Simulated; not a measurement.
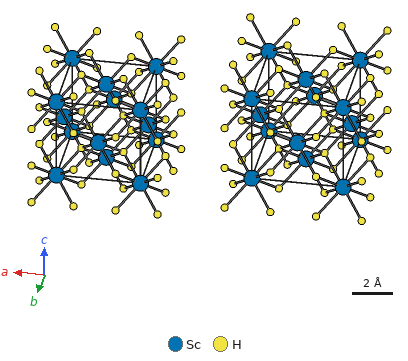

Two geometries of solid ScH2 (a generated structure, set up in Fm-3m) (coarse preliminary run), drawn at one scale. One is the start of a relaxation, the other its converged end. The picture is a ball-and-stick view of the conventional cell (4 times the calculation's cell), seen from a free direction. Lengths and directions refer to the drawn axes.

Computed with an electronic-structure code, DFT r2SCAN, scalar-relativistic, plane waves, PAW. (plane-wave cutoff 500 eV; k-point mesh 8 × 8 × 8; occupations gaussian; smearing width 0.1 eV; no spin polarisation; cell and atoms relaxed; force threshold 0.05 eV/Å; at most 60 steps)

Which of the two is the end point?

Answer. The right one is the relaxed one. Case: V → Sc on all its sites, cell and atoms relaxed. No atom moves by more than 0.005 Å relative to the cell. Cell: a = b = c 4.383 → 4.764 Å (+8.7 %). Volume +28.4 %. Near-neighbour distances that change, for instance: Sc–Sc 3.099 → 3.369 Å, H–Sc 1.898 → 2.063 Å. The space group stays Fm-3m (No. 225). The energy falls by 0.618 eV per cell of the calculation in 4 accepted moves (6 points after the start). All forces vanish by symmetry, so only the cell relaxes. The pressure goes from 40.39 to 0.01 GPa. The SCF was repeated twice at an unchanged geometry on a basis and grid sized afresh for the cell, which shifted the energy by 5.7 meV per cell of the calculation at most.

Timing: the r2SCAN cell relaxation behind this (3 atoms in its input) took 9.1 s of wall time on one thread of Arm Neoverse V2, with a peak memory of 0.35 GiB. The command was `dft run input.yaml --threads 1 --pin off --max-ram 2560MiB --backend cpu --events-out ev --progress --plain --runs-dir out`. The host was shared with other jobs. The program was a development build.
